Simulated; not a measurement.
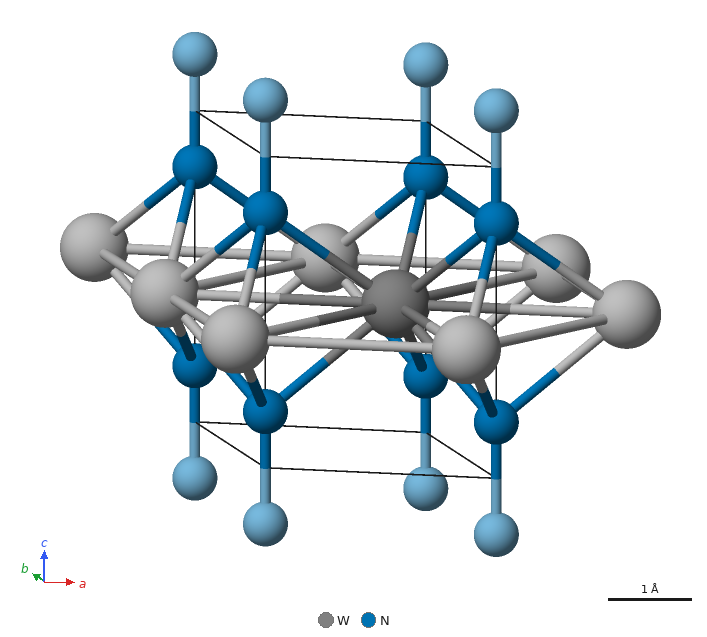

Drawn in the ball-and-stick manner and seen slightly off an axis. The edges of the conventional unit cell are marked. Bonds that leave the box are completed with the atoms at their other ends, in fainter colours.

Bonding distances used: N–N up to 1.65 Å, N–W up to 2.61 Å, W–W up to 2.98 Å (cut-off distances).

Determine the stoichiometry.

WN2. The cell holds 1 W, 2 N, counting shared atoms by their share.

What are the crystal system and the lattice centring?

Primitive hexagonal.

Which of the 230 space groups is it?

P-6m2 (No. 187), with W on 1f and N on 2g.

Does the bonding give isolated units, chains, sheets or a framework?

The bonds build a three-dimensional framework.

It goes back to a structure listed in the Materials Project. The picture shows the end point of a geometry optimisation with the program, DFT LDA, scalar-relativistic, plane waves, PAW.

Timing: the LDA cell relaxation behind this (3 atoms in its input) took 61 s of wall time on one thread of Intel Xeon at 2.5 GHz (Skylake/Cascade Lake), with a peak memory of 0.38 GiB. The host was shared, and the program was a development build.
